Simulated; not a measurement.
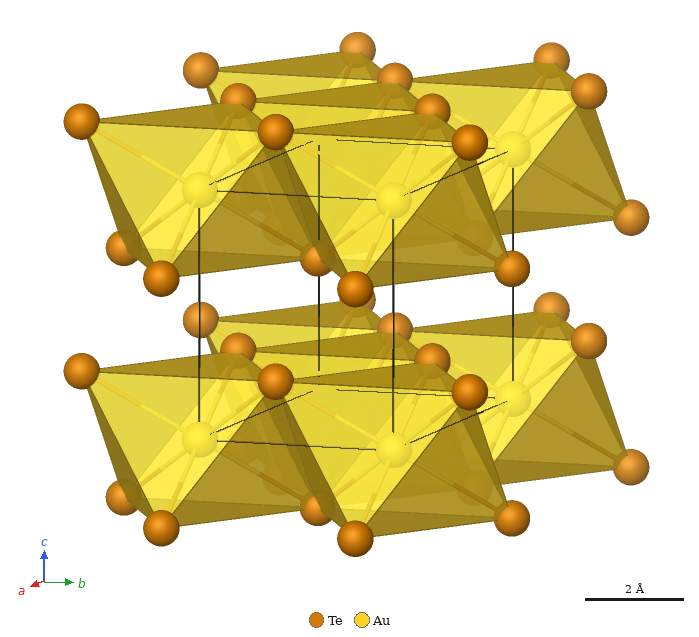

The image is a polyhedral drawing of a crystal, viewed slightly off an axis. The box is the conventional unit cell; atoms on or close to its faces, edges and corners are drawn wherever they repeat. Some atoms of the next cells are drawn as well. Cell: a = 7.32 Å, b = 4.23 Å, c = 5.19 Å, α = 90.00°, β = 90.01°, γ = 90.00°.

The model was built from a structure as deposited in the Crystallography Open Database. Earlier steps of the study may have refined or changed the cell and positions. It was run through an electronic-structure code as a DFT input.

Q: State composition, symmetry and coordination.

A: Chemical formula Te₂Au. Space group: C2/m (No. 12). Lattice: base-centred monoclinic. Counting shared atoms by their share gives 4 Te, 2 Au, or 6 atoms. The polyhedra are AuTe6 octahedra; they share edges. Each Te has three Au in a trigonal pyramidal arrangement at about 2.8 to 2.9 Å. Around each Au lie six Te in a distorted octahedral arrangement at about 2.8 to 2.9 Å. The contacts within bonding distance build Te2Au layers parallel to (001).

Setup: DFT PBE, scalar-relativistic, plane waves, PAW; 420 eV cutoff, k-points about 0.15 Å⁻¹ apart, Gaussian smearing of 0.1 eV, no spin polarisation.

Q: Predict the gap.

A: No gap: in this calculation bands cross the Fermi level.

Q: State the Bader charges by element.

A: Te +0.15 e; Au -0.30 e.

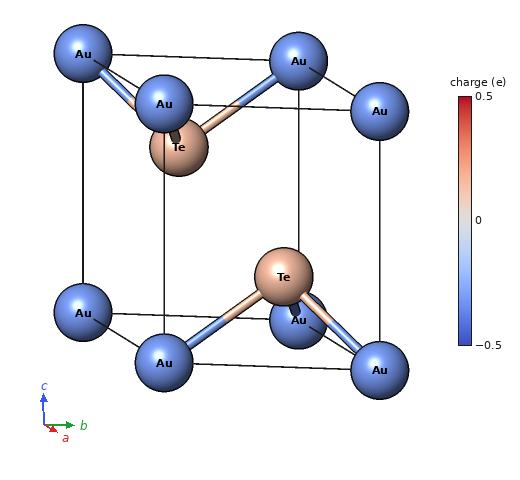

The atoms coloured by those charges. The run's cell of 3 atoms is drawn, so axes and origin can differ from the first picture.

Q: Are forces and stress small enough to call this relaxed?

A: Yes. All forces vanish to within 0.01 eV/Å. The pressure is 0.0 GPa, close to zero.

The PBE single point behind this (3 atoms in its input) took 2.8 min on one thread of Arm Neoverse V1, with a peak memory of 1.6 GiB. Launch command: `dft run input.yaml --threads 1 --pin off --max-ram 2560MiB --backend cpu --events-out ev --progress --plain --runs-dir out`. The host was shared, and the program was a development build.
